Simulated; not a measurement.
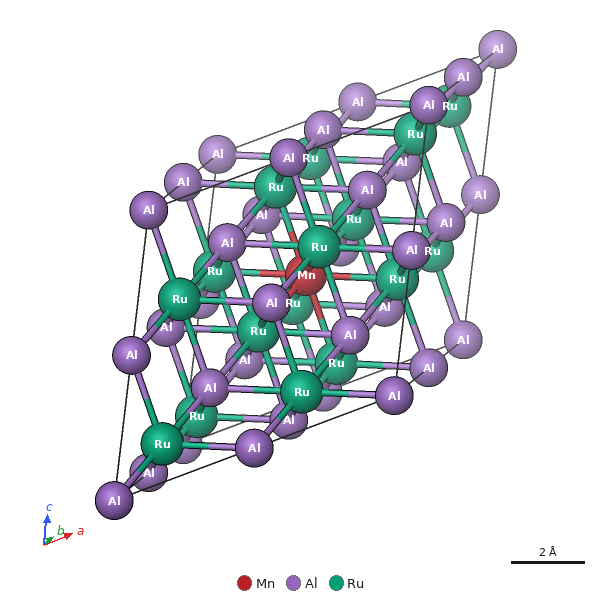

The crystal in a ball-and-stick representation, seen slightly off an axis. The supercell is drawn as a box. The host is AlRu, in a cell of 32 sites, and the cell is neutral.

What imperfection does the supercell contain?

Answer. Manganese on an aluminium site (a substitutional impurity). It is bonded to eight Ru in a cubic arrangement at about 2.6 Å. Some metal-metal contacts may not be counted.

Run with DFT PBE, scalar-relativistic, plane waves, PAW and these settings: an energy cutoff of 420 eV, a 4×4×4 mesh of k-points, Gaussian smearing of 0.1 eV, collinear spins.

Does the defective cell carry a moment?

Answer. Yes, a net moment of 2.3 μB per cell in this solution.

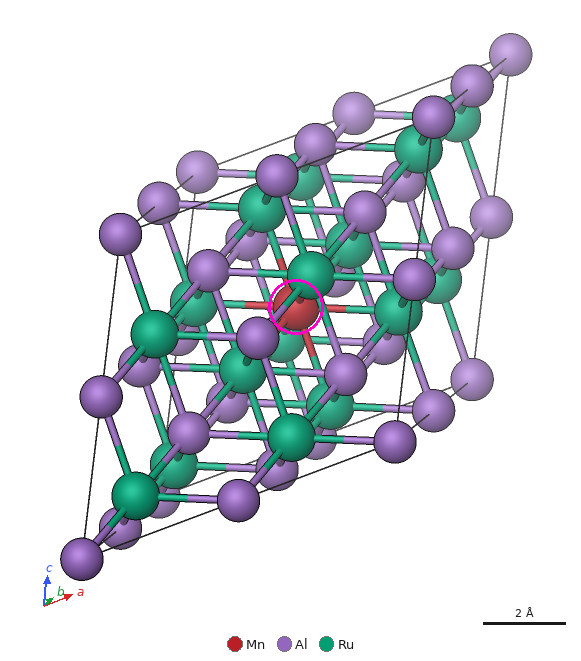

The same cell with a ring at the defect's site.

The atoms were relaxed in the host's cell with DFT PBE, scalar-relativistic, plane waves, PAW.

Cost: the PBE relaxation behind this (32 atoms in its input) took 87 s (wall time) on 4 threads of Intel Xeon 6975P-C (Granite Rapids), with a peak memory of 2.5 GiB. The machine was shared, and the program was a development build.
